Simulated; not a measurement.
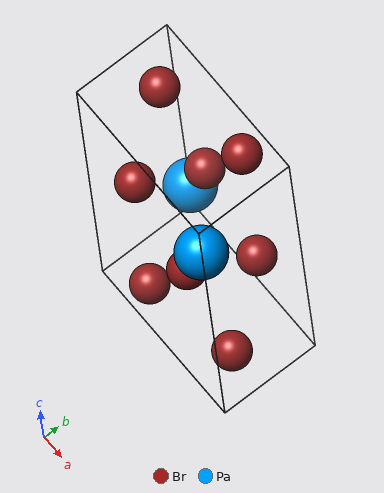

Drawn in the spheres-only manner and seen slightly off an axis. One simulation cell is framed, with atoms on its boundary repeated.

```yaml
crystal:
  lattice:
    - [-4.46518, 4.46518, 4.02646]
    - [4.46518, -4.46518, 4.02646]
    - [4.46518, 4.46518, -4.02646]
  atoms:
    - { symbol: Br, position: [0.36100, 0.80400, 0.55700] }
    - { symbol: Br, position: [0.80400, 0.74700, 0.44300] }
    - { symbol: Br, position: [0.74700, 0.80400, 0.94300] }
    - { symbol: Br, position: [0.80400, 0.36100, 0.05700] }
    - { symbol: Br, position: [0.63900, 0.19600, 0.44300] }
    - { symbol: Br, position: [0.19600, 0.63900, 0.94300] }
    - { symbol: Br, position: [0.25300, 0.19600, 0.05700] }
    - { symbol: Br, position: [0.19600, 0.25300, 0.55700] }
    - { symbol: Pa, position: [0.12500, 0.87500, 0.25000] }
    - { symbol: Pa, position: [0.87500, 0.12500, 0.75000] }
```

Electronic-structure method: unnamed code, DFT, PAW plane waves, PBE. Parameters: plane-wave cutoff 420 eV, a 6×6×6 k-point grid, Fermi-Dirac smearing of 0.1 eV, no spin polarisation.

Question: How are the electrons shared out in a Bader analysis?

Answer: Pa +2.21 e; Br -0.55 e.

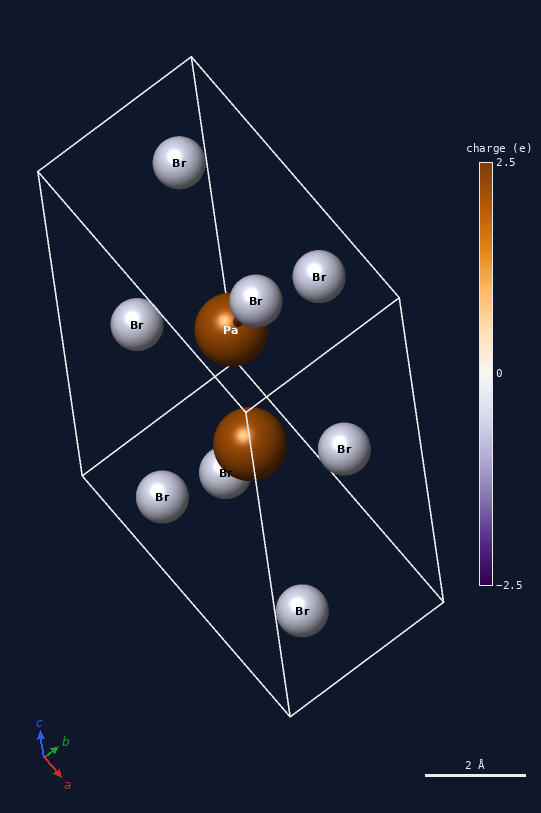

The atoms coloured by those charges.

The structure is a structure as deposited in the Crystallography Open Database, scaled to 103.7 % of the listed volume; no relaxation was done. A calculation with the program used it as input.

Run time: the run behind this (10 atoms in its input) needed 1.7 min (wall time) on one thread (processor not recorded). The program was a development build.
